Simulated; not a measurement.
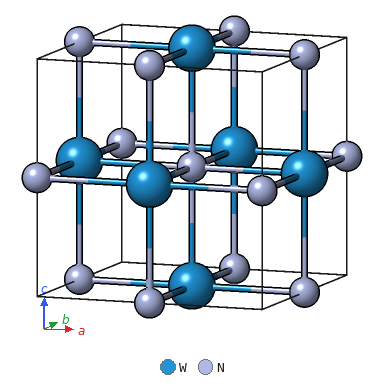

System: W₃N₄, space group Pm-3m (No. 221). The picture shows the conventional cell.

Structure:
```yaml
crystal:
  lattice:
    - [4.21614, 0.00000, 0.00000]
    - [0.00000, 4.21614, 0.00000]
    - [0.00000, 0.00000, 4.21614]
  atoms:
    - { symbol: W, position: [0.50000, 0.50000, 0.00000] }
    - { symbol: W, position: [0.00000, 0.50000, 0.50000] }
    - { symbol: W, position: [0.50000, 0.00000, 0.50000] }
    - { symbol: N, position: [0.50000, 0.50000, 0.50000] }
    - { symbol: N, position: [0.50000, 0.00000, 0.00000] }
    - { symbol: N, position: [0.00000, 0.50000, 0.00000] }
    - { symbol: N, position: [0.00000, 0.00000, 0.50000] }
```

Input of one of the runs behind the figure:
```
crystal:
  lattice:
    - [4.1735465863, 0.0, 0.0]
    - [0.0, 4.1735465863, 0.0]
    - [0.0, 0.0, 4.1735465863]
  atoms:
    - { symbol: W, position: [0.5, 0.5, 0.0] }
    - { symbol: W, position: [0.0, 0.5, 0.5] }
    - { symbol: W, position: [0.5, 0.0, 0.5] }
    - { symbol: "N", position: [0.5, 0.5, 0.5] }
    - { symbol: "N", position: [0.5, 0.0, 0.0] }
    - { symbol: "N", position: [0.0, 0.5, 0.0] }
    - { symbol: "N", position: [0.0, 0.0, 0.5] }
basis:
  ecutwfc: 420
kpoints:
  mp_grid: { grid: [8, 8, 8] }
hamiltonian:
  xc: pbe
scf:
  occupations: { method: gaussian, width: 0.1 }
output:
  forces: true
  stress: true
  eigenvalues: true
```

Run as:
```bash
dft run input.yaml --threads 2 --pin off --max-ram 5120MiB --backend cpu --events-out ev --progress --plain --runs-dir out
```

Method: third-order Birch-Murnaghan fit to density functional energies at scaled volumes of the given relaxed cell, shape and atoms relaxed at each volume (as far as symmetry leaves them free); energies count from the fitted minimum; plane waves with PAW datasets, Γ-centred k mesh. Level: PBE, no spin polarisation.

```tsv
setting	value
wave cutoff	420 eV
k mesh	8×8×8
occupations	Gaussian
smearing width	0.1 eV
```

What does the calculation give for the energy above the minimum against volume? The volume takes the values 9.422, 9.743, 10.064, 10.385, 10.706, 11.028, 11.349, 11.777 Å³/atom.

A third-order Birch–Murnaghan fit gives V0 = 10.71 Å³/atom, B0 = 345 GPa and B′ = 4.5. The energy above the minimum is 209.7 meV/atom at volume 9.422 Å³/atom and 97.1 meV/atom at 11.777 Å³/atom; the lowest computed point is at volume 10.706 Å³/atom (0.0 meV/atom), in a single well. The solid is metallic at every point.

| volume (Å³/atom) | energy above the minimum (meV/atom) |
| --- | --- |
| 9.422 | 209.7 |
| 9.743 | 111.0 |
| 10.064 | 46.5 |
| 10.385 | 10.9 |
| 10.706 | 0.0 |
| 11.028 | 9.9 |
| 11.349 | 37.4 |
| 11.777 | 97.1 |

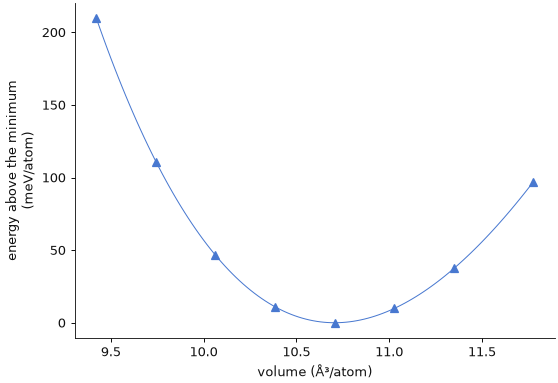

Wall-clock times with 7 atoms in the input, where recorded: PBE single point (7 runs), 2.4 to 3.7 s each on 2 threads of Arm Neoverse V2; PBE cell relaxation, 14 s on 2 threads of Intel Xeon Platinum 8259CL (Skylake/Cascade Lake). This isn't a like-for-like benchmark. The hosts were shared with other jobs. The program was a development build.
